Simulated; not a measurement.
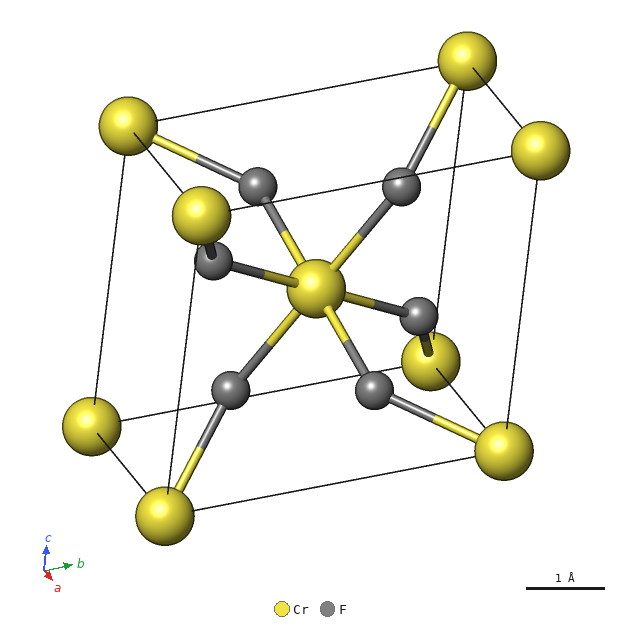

A ball-and-stick rendering, viewed slightly off an axis. The cell (the run's own, in a reduced setting) is outlined; an atom on or near a face, edge or corner is repeated at each equivalent position.

```cif
data_structure
_symmetry_space_group_name_H-M 'P 1'
_symmetry_Int_Tables_number 1
_cell_length_a 4.7950
_cell_length_b 4.7950
_cell_length_c 5.1584
_cell_angle_alpha 62.304
_cell_angle_beta 62.304
_cell_angle_gamma 60.000
_cell_volume 86.67
loop_
_atom_site_label
_atom_site_type_symbol
_atom_site_fract_x
_atom_site_fract_y
_atom_site_fract_z
_atom_site_occupancy
Cr1 Cr 0.00000 0.00000 0.00000 1
Cr2 Cr 0.50000 0.50000 0.50000 1
F1 F 0.75000 0.11620 0.75000 1
F2 F 0.38380 0.75000 0.75000 1
F3 F 0.11620 0.38380 0.75000 1
F4 F 0.25000 0.88380 0.25000 1
F5 F 0.61620 0.25000 0.25000 1
F6 F 0.88380 0.61620 0.25000 1
```

Results below were computed with DFT, PAW plane waves, r2SCAN; the settings were a kinetic-energy cutoff of 500 eV, k-points about 0.32 Å⁻¹ apart, Fermi-Dirac smearing of 0.1 eV, collinear spins.

**Which sites are magnetic, and in what arrangement?**

In the lowest state found: antiferromagnetic (within this cell). Site moments: 1 Cr +2.3 μB and 1 Cr −2.3 μB. The net spin moment of the whole cell is 0.0 μB.

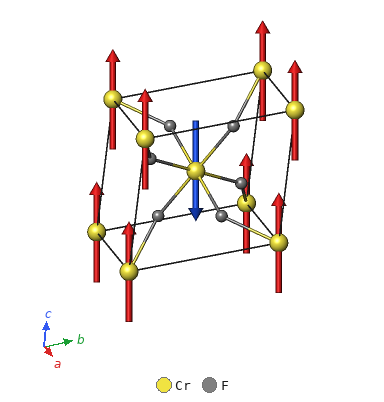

Arrows are the site magnetic moments above 0.25 μB (those induced on non-metal atoms are left out); longer means larger, and red and blue are up and down (without spin-orbit coupling the axis itself is arbitrary).

The model is a measured structure from the Crystallography Open Database, scaled to 96.1 % of the listed volume; its atoms and cell weren't optimised. It was run through an electronic-structure code as a DFT input.

At this level of theory the cell isn't at rest (compressed, at 9 GPa), so its distances can differ from those at equilibrium, the more so the softer the solid, and its magnetic state may change on relaxation.

The run behind this (8 atoms in its input) needed 1.9 min of wall time on one thread (processor not recorded). The program was a development build.
